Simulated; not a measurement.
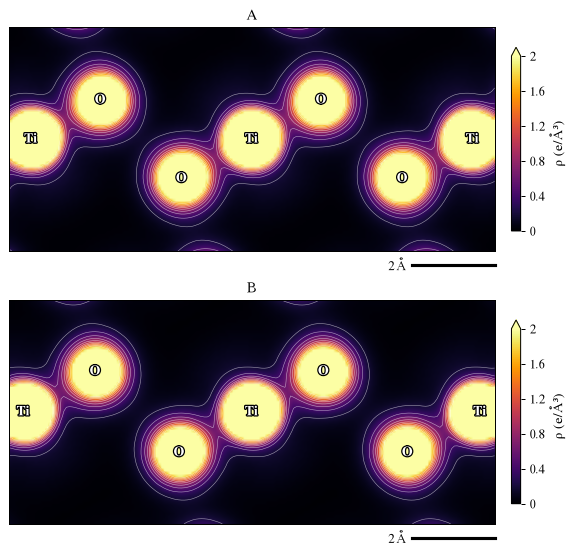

TiO2. The valence electron density of two cells that differ in size, on the (001) plane of each (indices in the axes of the calculation cell), at one length scale and on one colour scale: B has 11.8 Å³ an atom and A 10.7.

These are results of Kohn-Sham DFT of a periodic cell, exchange-only PBE, built-in PAW, not measurements.

Core electrons are frozen (PAW), and the valence fields are smoothed inside the atomic spheres.

### What changes from the larger cell to the smaller?

From the larger cell to the smaller, one Ti–O contact goes from 2.01 to 1.94 Å, and the density at its midpoint from 0.64 to 0.73 e/Å³; the pressure goes from 13 to 40 GPa; the Kohn–Sham gap goes from 2.1 eV to 2.3 eV.

Run times: of two timed runs behind this (inputs of 6 atoms), the shorter needed 9.4 s of wall time and the longer 9.5 s, on 2 threads of Arm Neoverse V1. The hosts were shared, so the times are rough. The program was a development build.
